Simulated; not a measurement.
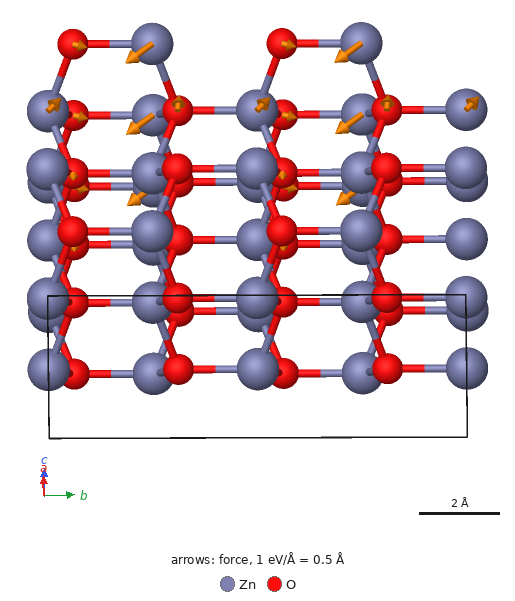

Starting geometry of a slab of composition ZnO (cut from the P6_3mc phase) with the computed forces as orange arrows. Style: ball-and-stick. Shown: the 1 × 2 repeat of the cell, outlined in the plane, without the vacuum (origin shifted), from a free direction.

Case: clean slab, lower planes held. The slab is the (1 0 0) face of ZnO. 12 atoms are held fixed.

Computed with an electronic-structure code, DFT PBE, scalar-relativistic, plane waves, PAW. Settings: plane-wave cutoff 420 eV; k-point mesh 3 × 3 × 1; occupations gaussian; smearing width 0.05 eV; no spin polarisation; dipole correction; atoms relaxed in a fixed cell; force threshold 0.03 eV/Å; at most 70 steps.

Is this structure relaxed? If not, where do the atoms go?

It isn't relaxed: the largest force vector, on Zn atoms, is 1.82 eV/Å. The final displacements follow the starting forces only in part (cosine between the two patterns 0.71). Over 5 geometry steps the energy falls by 0.755 eV per cell of the calculation. The largest force component goes from 1.4 to 0.023 eV/Å. The largest moves, 0.42 Å, are those of Zn atoms. By element the largest moves are Zn 0.42 Å, O 0.07 Å. The cell doesn't change. Near-neighbour distances that change, for instance: O–Zn 2.007 → 1.863 Å, O–Zn 1.999 → 2.103 Å, O–Zn 1.999 → 1.931 Å, O–Zn 1.999 → 2.061 Å. Among the angles between lasting bonds that change: Zn–O–Zn 110.3° → 99.0°, O–Zn–O 108.7° → 118.6°, Zn–O–Zn 108.7° → 114.7°. The run took 68 s on 4 threads of Intel(R) Xeon(R) Platinum 8488C (Sapphire Rapids), with other jobs on the host, peak memory 2 GiB.
